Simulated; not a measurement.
System: Au (slab), 15 atoms in the cell.

```cif
data_structure
_symmetry_space_group_name_H-M 'P 1'
_symmetry_Int_Tables_number 1
_cell_length_a 4.2144
_cell_length_b 8.4288
_cell_length_c 31.3237
_cell_angle_alpha 90.000
_cell_angle_beta 90.000
_cell_angle_gamma 90.000
_cell_volume 1112.69
loop_
_atom_site_label
_atom_site_type_symbol
_atom_site_fract_x
_atom_site_fract_y
_atom_site_fract_z
_atom_site_occupancy
Au1 Au 0.49630 0.79552 0.56353 1
Au2 Au 0.49629 0.45866 0.55593 1
Au3 Au 0.49628 0.12185 0.56360 1
Au4 Au 0.99629 0.95854 0.60990 1
Au5 Au 0.99631 0.62383 0.60750 1
Au6 Au 0.99628 0.29345 0.60751 1
Au7 Au 0.49625 0.12505 0.65718 1
Au8 Au 0.49628 0.79076 0.65714 1
Au9 Au 0.49627 0.45801 0.65342 1
Au10 Au 0.99620 0.28756 0.70751 1
Au11 Au 0.99623 0.95444 0.70871 1
Au12 Au 0.99622 0.62128 0.70743 1
Au13 Au 0.49620 0.45388 0.74793 1
Au14 Au 0.49621 0.12111 0.75008 1
Au15 Au 0.49622 0.78660 0.75000 1
```

Level of theory: DFT PBE, scalar-relativistic, plane waves, PAW, no spin polarisation, 8×4×1 k mesh, 420 eV cutoff, Gaussian smearing of 0.1 eV.

What does the potential across the slab give for the work function?

The work function is 4.98 eV on the top face and 4.99 eV on the bottom face. The two vacuum levels nearly agree, so the slab has next to no dipole along its normal. The outermost atoms are 6.1 Å apart, which leaves 25.2 Å of vacuum in a cell 31.3 Å high.

The atoms aren't at rest in this cell (largest force 0.7 eV/Å), so the relaxed material can differ. Spin-orbit coupling is left out, which matters for Au.

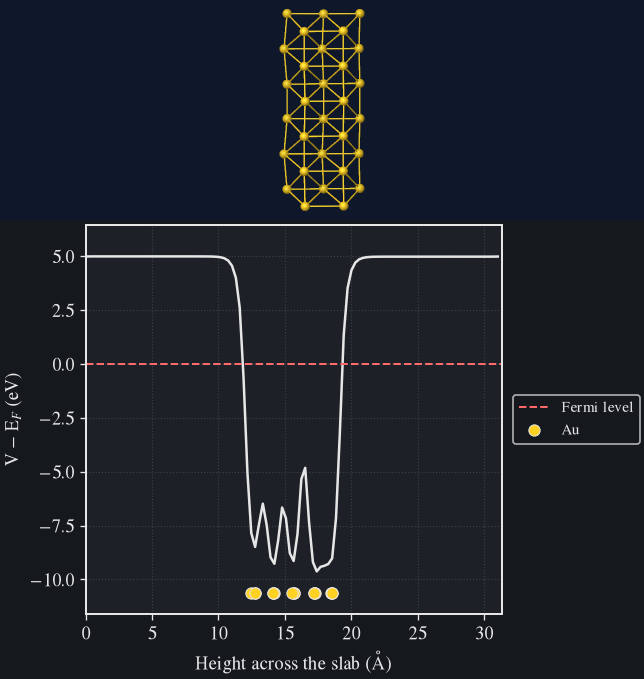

Plane-averaged electrostatic potential energy of an electron across the slab; circles at the bottom mark the heights of the atoms. The structure is drawn too.

Time and hardware: a run of the PBE single point behind this (15 atoms in its input) needed 45 s (wall time) on 8 threads of Intel Xeon Platinum 8488C (Sapphire Rapids), with a peak memory of 7.1 GiB. Launch command: `dft run input.yaml --threads 8 --pin off --max-ram 20480MiB --backend cpu --events-out ev --progress --plain --runs-dir out`. The host was shared, so the time is rough. The program was a development build.
